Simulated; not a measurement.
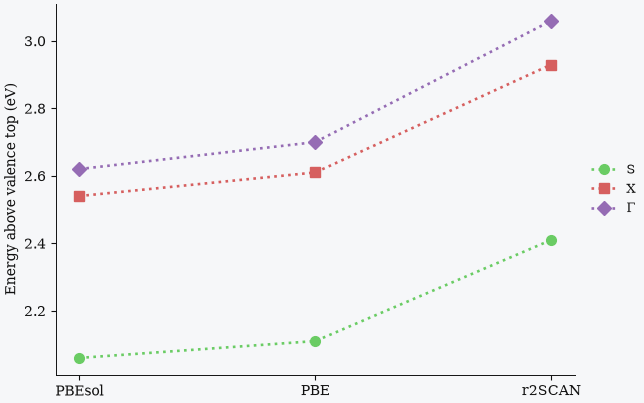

Lowest conduction level at each named k point, counted from the valence-band top at Γ, by several methods on one cell of SnO, space group Pmn2_1 (No. 31), 4 atoms in the cell; a = 3.36 Å, b = 5.67 Å, c = 4.22 Å, α = 90.00°, β = 90.00°, γ = 90.00°. All runs are without spin-orbit coupling and carry no moments. In reduced coordinates of the cell that was run, S is (−0.5, 0, −0.5) and X is (−0.5, 0, 0). The smallest gap lies off these points.

Does r2SCAN shift these levels rigidly from PBE?

The shifts are +0.30 eV at S, +0.32 eV at X and +0.36 eV at Γ, and at points that aren't plotted +0.38 eV (Y): over the named points that both runs hold, a spread of 0.08 eV on a mean of 0.34 eV, so one shift describes them only roughly.

How do the methods rank at S?

From low to high: PBEsol 2.06, PBE 2.11, r2SCAN 2.41 eV.

Do the methods agree on which of these conduction levels is lowest?

Yes: all put it at S.

| method | program | S (eV) | X (eV) | Γ (eV) |
| --- | --- | --- | --- | --- |
| PBEsol | unnamed code | 2.06 | 2.54 | 2.62 |
| PBE | unnamed code | 2.11 | 2.61 | 2.70 |
| r2SCAN | unnamed code | 2.41 | 2.93 | 3.06 |

Settings. PBEsol: built-in PAW, 8×5×6 k mesh, 420 eV cutoff, Fermi-Dirac smearing of 0.05 eV. PBE: built-in PAW, 8×5×6 k mesh, 420 eV cutoff, Fermi-Dirac smearing of 0.05 eV. r2SCAN: built-in PAW, 8×5×6 k mesh, 500 eV cutoff, Fermi-Dirac smearing of 0.05 eV.

These are three of the 4 methods that were run on this cell. LDA, GGA and most meta-GGA functionals understate gaps. The usual form of SnO is litharge (tetragonal). PBEsol and r2SCAN: the PAW data sets were made with another functional. Over all k points computed the smallest gap is 1.43 eV in PBEsol (mesh alone), 1.50 eV in PBE (mesh alone) and 1.67 eV in r2SCAN, and a mesh with an odd division can miss a smaller one. In reduced coordinates of the cell that was run, Y is (0, 0, −0.5).

Wall time of the runs with 4 atoms in the input: PBE single point, 3.7 s on 2 threads of Arm Neoverse V2; PBEsol single point, 5.2 s on one thread of Intel Xeon at 2.3 GHz; r2SCAN band structure, 26 s on 2 threads of AMD EPYC 7R13 (Zen 3). Launch command of the longest: `dft run input.yaml --threads 2 --pin off --max-ram 5632MiB --backend cpu --events-out ev --progress --plain --runs-dir out`. The times give a sense of scale, and aren't a controlled comparison. The hosts were shared, and the program was a development build.
